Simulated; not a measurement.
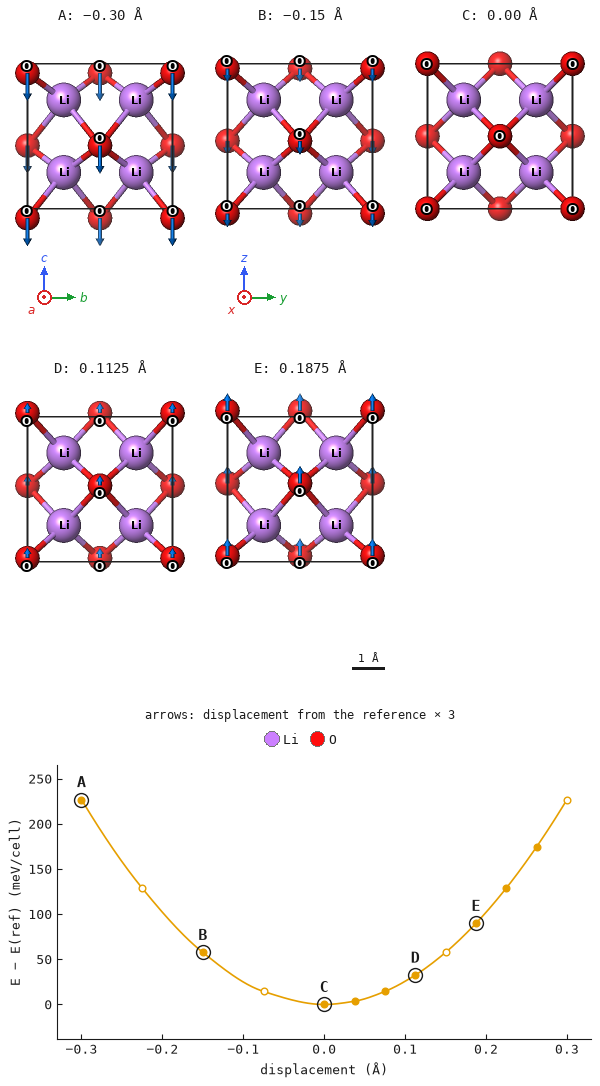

A scan of a crystal of Li₂O (Fm-3m): the whole O sublattice is shifted rigidly, along Cartesian [0 0 1], all else fixed. The lettered frames are marked on the plot. Hollow markers are points alike by symmetry, not computed again. The picture is a ball-and-stick view of the conventional cell (4 times the calculation's cell), seen along the a axis. Blue arrows: displacements from the reference. Lengths and directions refer to the drawn axes.

Theory: DFT r2SCAN, scalar-relativistic, plane waves, PAW. Set-up: plane-wave cutoff 500 eV; k-point mesh 8 × 8 × 8; occupations gaussian; smearing width 0.05 eV; no spin polarisation. Energies (free energies at the smearing named) are counted from the cell as listed in its source, which wasn't relaxed.

Read off the main features of the energy profile.

The lowest computed point lies at the displacement 0.00 Å (0.0 meV/cell). At the ends of the scan the energy is 227.0 meV/cell (−0.30 Å) and 227.0 meV/cell (0.30 Å). A fit over the points gives a curvature at zero of about 5.1 eV/Å² per cell. The well is symmetric. At the highest point the shortest interatomic distance is 1.84 Å, against 2.00 Å in the reference. The distortion takes the space group from Fm-3m to I4mm.

Run times: 9 of the runs behind this (r2SCAN single point; inputs of 3 atoms) took 1.5 to 3.1 s of wall time each (median 3.1 s), on one thread of Arm Neoverse V1. Launch command: `dft run input.yaml --threads 1 --pin off --max-ram 2560MiB --backend cpu --events-out ev --progress --plain --runs-dir out`. The hosts were shared, and the program was a development build.
